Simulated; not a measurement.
**LaGePt: a changed input and its effect**

System: LaGePt (I4₁md, 6 atoms in the cell).
Method of the first run: DFT, r2SCAN, dispersion d3bj, plane waves, PAW, no spin polarisation.

The structure derives from a Materials Project entry. Text and figures count atoms from 1; the logs count them from 0 in places.

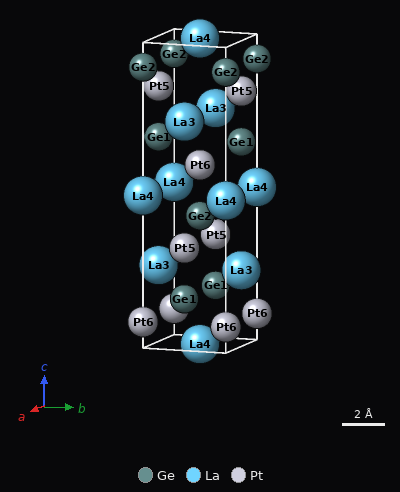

Figure 1. The structure (spheres-only view of the cell 2 times as large as that of the calculation, set on its symmetry axes, seen slightly off an axis; atoms are numbered from 1 in the order of the input). An atom can appear more than once, as a periodic image.

## The input, the first run
```yaml
crystal:
  lattice:
    - [-2.1459580218, 2.1459580218, 7.5146566629]
    - [2.1459580218, -2.1459580218, 7.5146566629]
    - [2.1459580218, 2.1459580218, -7.5146566629]
  atoms:
    - { symbol: Ge, position: [0.6692575669, 0.1692575669, 0.5] }
    - { symbol: Ge, position: [0.9192575669, 0.9192575669, 0.0] }
    - { symbol: La, position: [0.2491327062, 0.7491327062, 0.5] }
    - { symbol: La, position: [0.4991327062, 0.4991327062, 0.0] }
    - { symbol: Pt, position: [0.8356087269, 0.3356087269, 0.5] }
    - { symbol: Pt, position: [0.0856087269, 0.0856087269, 0.0] }
basis:
  ecutwfc: 500
  ecutrho_ratio: 4
kpoints:
  mp_grid: { grid: [10, 10, 10] }
hamiltonian:
  xc: r2scan
  dispersion: d3bj
scf:
  occupations: { method: gaussian, width: 0.05 }
output:
  forces: true
  stress: true
```

Command:
```bash
dft run input.yaml --threads 4 --pin off --max-ram 7168MiB --backend cpu --events-out ev --progress --plain --runs-dir out
```

Hardware: 4 threads of AMD EPYC (Zen 3), 32 GiB of memory available, shared host.

## Output, shortened to warnings, some set-up lines, iterations and results (the first run)
```
Warning: the engine holds no damping parameters fitted to this dispersion correction and functional, so the run takes those fitted to r2scan beside the three-body term, which d3bj leaves out (hamiltonian.dispersion, under Limitations)
Basis set: ecut = 500 eV, 3547 PW (Γ), FFT grids on a1+a3, a2+a3, a3, exchange–correlation on 128×128×240 points (64 copies of the dense FFT grid, shifted against one another)
Symmetry: 8 space group operations
k-points: 102 of 1000 (time reversal used)
Initial density: superposition of atomic densities (neutral atoms: chi_scale 0, normalization atom), corrected by the library's trained network
[...]
SCF iter   1: F=—  HF=-46217.339467 eV  |F-HF|=—  |Δ(HF+E_count)|=         —  Δρ=1.53e-2  dr2=6.93e-1  dr2_τ=7.62e-2  ethr=1.77e-3  ⟨swp⟩=6.4  Hψ=18176  notcnv=0
SCF iter   2: F=—  HF=-46217.344554 eV  |F-HF|=—  |Δ(HF+E_count)|=   5.09e-3  Δρ=5.60e-3  dr2=1.11e-1  dr2_τ=1.54e-2  ethr=8.06e-4  ⟨swp⟩=4.0  Hψ=8336  notcnv=0  defer=148
SCF iter   3: F=—  HF=-46217.333453 eV  |F-HF|=—  |Δ(HF+E_count)|=   1.11e-2  Δρ=2.77e-3  dr2=2.57e-2  dr2_τ=3.78e-4  ethr=1.29e-4  ⟨swp⟩=4.5  Hψ=7584  notcnv=0  defer=149
SCF iter   4: F=—  HF=-46217.329400 eV  |F-HF|=—  |Δ(HF+E_count)|=   4.05e-3  Δρ=6.67e-4  dr2=1.26e-3  dr2_τ=3.90e-5  ethr=2.99e-5  ⟨swp⟩=3.6  Hψ=8663  notcnv=0  defer=149
SCF iter   5: F=—  HF=-46217.329411 eV  |F-HF|=—  |Δ(HF+E_count)|=   1.15e-5  Δρ=3.29e-4  dr2=1.92e-4  dr2_τ=5.30e-6  ethr=1.46e-6  ⟨swp⟩=2.5  Hψ=9684  notcnv=0  defer=146
SCF iter   6: F=—  HF=-46217.329357 eV  |F-HF|=—  |Δ(HF+E_count)|=   5.46e-5  Δρ=1.36e-4  dr2=4.14e-5  dr2_τ=1.01e-6  ethr=2.23e-7  ⟨swp⟩=2.1  Hψ=8704  notcnv=0  defer=146
SCF iter   7: F=—  HF=-46217.329363 eV  |F-HF|=—  |Δ(HF+E_count)|=   6.76e-6  Δρ=4.86e-5  dr2=5.66e-6  dr2_τ=3.33e-7  ethr=4.82e-8  ⟨swp⟩=2.0  Hψ=8145  notcnv=0  defer=146
SCF iter   8: F=—  HF=-46217.329364 eV  |F-HF|=—  |Δ(HF+E_count)|=   7.32e-7  Δρ=1.85e-5  dr2=6.96e-7  dr2_τ=9.91e-8  ethr=6.59e-9  ⟨swp⟩=2.4  Hψ=8436  notcnv=0  defer=144
SCF iter   9: F=-46217.329364 eV  HF=-46217.329364 eV  |F-HF|=2.58e-9  |Δ(HF+E_count)|=   2.03e-8  Δρ=3.76e-6  dr2=2.58e-8  dr2_τ=5.60e-10  ethr=1.16e-10  ⟨swp⟩=17.1  …
SCF 1 converged in 9 iterations: F = -46217.329364 eV  dr2 = 2.58e-8
SCF converged after 9 iterations
Free energy (F): -46217.329364 eV
Harris-Foulkes:  -46217.329364 eV  (|F-HF|=2.58e-9)
Internal energy: -46217.324619 eV  (E = F + TS)
E sigma→0 (E₀):  -46217.326991 eV
Entropy (-TS):   -0.004745 eV (-0.791 meV/atom)
Fermi energy:    13.846673 eV
--- Per-component energies (eV) ---
  E_band       = -826.068331
  E_kinetic    = 1885.389192
  E_local      = -10189.169397  (includes V_loc(G=0)·N_el)
  E_nonlocal   = 1430.767147
  E_hartree    = 4246.255284
  E_xc         = -906.174960
  E_vxc        = -1137.724479  (∫ρ·V_xc dr)
  E_paw        = -33904.898867  (= ΣΔE_a)
  E_vpaw       = -1376.164808  (= ΣTr[D̂ρ^β])
  E_aug_tail   = 0.000338  (compensation charges beyond the density's cutoff)
  E_vtau       = 68.324279  (kinetic-family band-sum trace: ∫τ·v_τ [+ j·A + Jᵃ·Aᵃ] dr)
  E_ewald      = -8775.646969
  E_disp       = -1.348892  (pairwise vdW)
  E_core_change = -2.497496  (= ΣΔE_core)
  E_smearing   = -0.004745  (= −TS)
  E_closure    = -0.000000  (closes the sum)
  Σ components = -46217.329364   (vs F -46217.329364, Δ=0.00e0)
--- Forces (eV/Å), atoms counted from 1 ---
  atom   1  Ge     0.00000000     0.00000000    -0.00010243
  atom   2  Ge    -0.00000000     0.00000000    -0.00010243
  atom   3  La    -0.00000000     0.00000000     0.00444829
  atom   4  La    -0.00000000    -0.00000000     0.00444829
  atom   5  Pt    -0.00000000     0.00000000    -0.00433635
  atom   6  Pt     0.00000000     0.00000000    -0.00433635
  max |Σ_I F_I| component: 1.90e-5 eV/Å
--- Stress (GPa, compression-positive) ---
       -1.630720       0.000000       0.000000
        0.000000      -1.630720       0.000000
        0.000000       0.000000      -1.553075
  P = ⅓ Tr σ = -1.6048 GPa (-16.048 kbar)
```

For the second run the input was changed thus:
```diff
-  mp_grid: { grid: [10, 10, 10] }
+  mp_grid: { grid: [12, 12, 12] }
-  dispersion: d3bj
```

What does this change do to the results?

The total energies belong to different models, so their difference says nothing on which is more stable or more accurate. The pressure goes from −1.60 to −0.05 GPa. The largest force goes from 0.004 to 0.047 eV/Å. The number of SCF iterations is the same. The irreducible k-points go from 102 to 163. On the same kind of shared host the second run took about 1.5 times as long.

## Output, shortened to warnings, some set-up lines, iterations and results (the second run)
```
Basis set: ecut = 500 eV, 3547 PW (Γ), FFT grids on a1+a3, a2+a3, a3, exchange–correlation on 128×128×240 points (64 copies of the dense FFT grid, shifted against one another)
Symmetry: 8 space group operations
k-points: 163 of 1728 (time reversal used)
Initial density: superposition of atomic densities (neutral atoms: chi_scale 0, normalization atom), corrected by the library's trained network
[...]
SCF iter   1: F=—  HF=-46215.993699 eV  |F-HF|=—  |Δ(HF+E_count)|=         —  Δρ=1.54e-2  dr2=6.93e-1  dr2_τ=7.65e-2  ethr=1.77e-3  ⟨swp⟩=6.4  Hψ=29068  notcnv=0
SCF iter   2: F=—  HF=-46215.998597 eV  |F-HF|=—  |Δ(HF+E_count)|=   4.90e-3  Δρ=5.59e-3  dr2=1.08e-1  dr2_τ=1.56e-2  ethr=8.06e-4  ⟨swp⟩=3.9  Hψ=13260  notcnv=0  defer=258
SCF iter   3: F=—  HF=-46215.987924 eV  |F-HF|=—  |Δ(HF+E_count)|=   1.07e-2  Δρ=2.76e-3  dr2=2.52e-2  dr2_τ=3.68e-4  ethr=1.26e-4  ⟨swp⟩=4.4  Hψ=11982  notcnv=0  defer=260
SCF iter   4: F=—  HF=-46215.983907 eV  |F-HF|=—  |Δ(HF+E_count)|=   4.02e-3  Δρ=6.58e-4  dr2=1.22e-3  dr2_τ=3.67e-5  ethr=2.93e-5  ⟨swp⟩=3.5  Hψ=13844  notcnv=0  defer=259
SCF iter   5: F=—  HF=-46215.983918 eV  |F-HF|=—  |Δ(HF+E_count)|=   1.14e-5  Δρ=3.25e-4  dr2=1.88e-4  dr2_τ=5.04e-6  ethr=1.42e-6  ⟨swp⟩=2.5  Hψ=15112  notcnv=0  defer=257
SCF iter   6: F=—  HF=-46215.983860 eV  |F-HF|=—  |Δ(HF+E_count)|=   5.83e-5  Δρ=1.35e-4  dr2=4.11e-5  dr2_τ=1.02e-6  ethr=2.19e-7  ⟨swp⟩=2.1  Hψ=13836  notcnv=0  defer=257
SCF iter   7: F=—  HF=-46215.983863 eV  |F-HF|=—  |Δ(HF+E_count)|=   3.47e-6  Δρ=4.87e-5  dr2=5.78e-6  dr2_τ=3.53e-7  ethr=4.78e-8  ⟨swp⟩=2.0  Hψ=13070  notcnv=0  defer=257
SCF iter   8: F=—  HF=-46215.983864 eV  |F-HF|=—  |Δ(HF+E_count)|=   6.25e-7  Δρ=1.89e-5  dr2=7.31e-7  dr2_τ=1.05e-7  ethr=6.73e-9  ⟨swp⟩=2.8  Hψ=14441  notcnv=0  defer=257
SCF iter   9: F=-46215.983864 eV  HF=-46215.983864 eV  |F-HF|=2.34e-9  |Δ(HF+E_count)|=   2.40e-8  Δρ=3.87e-6  dr2=2.68e-8  dr2_τ=5.14e-10  ethr=1.16e-10  ⟨swp⟩=3.4  Hψ=33287 …
SCF 1 converged in 9 iterations: F = -46215.983864 eV  dr2 = 2.68e-8
SCF converged after 9 iterations
Free energy (F): -46215.983864 eV
Harris-Foulkes:  -46215.983864 eV  (|F-HF|=2.34e-9)
Internal energy: -46215.980106 eV  (E = F + TS)
E sigma→0 (E₀):  -46215.981985 eV
Entropy (-TS):   -0.003758 eV (-0.626 meV/atom)
Fermi energy:    13.797619 eV
--- Per-component energies (eV) ---
  E_band       = -826.140807
  E_kinetic    = 1885.431138
  E_local      = -10189.175783  (includes V_loc(G=0)·N_el)
  E_nonlocal   = 1430.794989
  E_hartree    = 4246.200861
  E_xc         = -906.167922
  E_vxc        = -1137.719995  (∫ρ·V_xc dr)
  E_paw        = -33904.919264  (= ΣΔE_a)
  E_vpaw       = -1376.198830  (= ΣTr[D̂ρ^β])
  E_aug_tail   = 0.000338  (compensation charges beyond the density's cutoff)
  E_vtau       = 68.327292  (kinetic-family band-sum trace: ∫τ·v_τ [+ j·A + Jᵃ·Aᵃ] dr)
  E_ewald      = -8775.646969
  E_core_change = -2.497496  (= ΣΔE_core)
  E_smearing   = -0.003758  (= −TS)
  E_closure    = 0.000000  (closes the sum)
  Σ components = -46215.983864   (vs F -46215.983864, Δ=0.00e0)
--- Forces (eV/Å), atoms counted from 1 ---
  atom   1  Ge     0.00000000    -0.00000000    -0.02130286
  atom   2  Ge    -0.00000000     0.00000000    -0.02130286
  atom   3  La    -0.00000000    -0.00000000     0.04657936
  atom   4  La    -0.00000000    -0.00000000     0.04657936
  atom   5  Pt     0.00000000    -0.00000000    -0.02526969
  atom   6  Pt     0.00000000     0.00000000    -0.02526969
  max |Σ_I F_I| component: 1.36e-5 eV/Å
--- Stress (GPa, compression-positive) ---
       -0.046039       0.000000       0.000000
        0.000000      -0.046039      -0.000000
        0.000000      -0.000000      -0.043838
  P = ⅓ Tr σ = -0.0453 GPa (-0.453 kbar)
```

## The two runs side by side

| quantity | the first run | the second run |
| --- | --- | --- |
| outcome | converged | converged |
| free energy per atom (eV) | −7702.8882 | −7702.6640 |
| energy per atom, smearing taken to zero (eV) | −7702.8878 | −7702.6637 |
| pressure (GPa) | −1.60 | −0.05 |
| largest force (eV/Å) | 0.004 | 0.047 |
| SCF iterations | 9 | 9 |
| irreducible k-points | 102 | 163 |
| plane waves at Γ | 3547 | 3547 |
| wall time (shared host) | 38 s | 58 s |

For both runs: Spin–orbit coupling is left out, which matters for Pt. For the first run: Warnings: the dispersion correction has no parameters fitted for this combination and takes those fitted for r2SCAN with other terms.
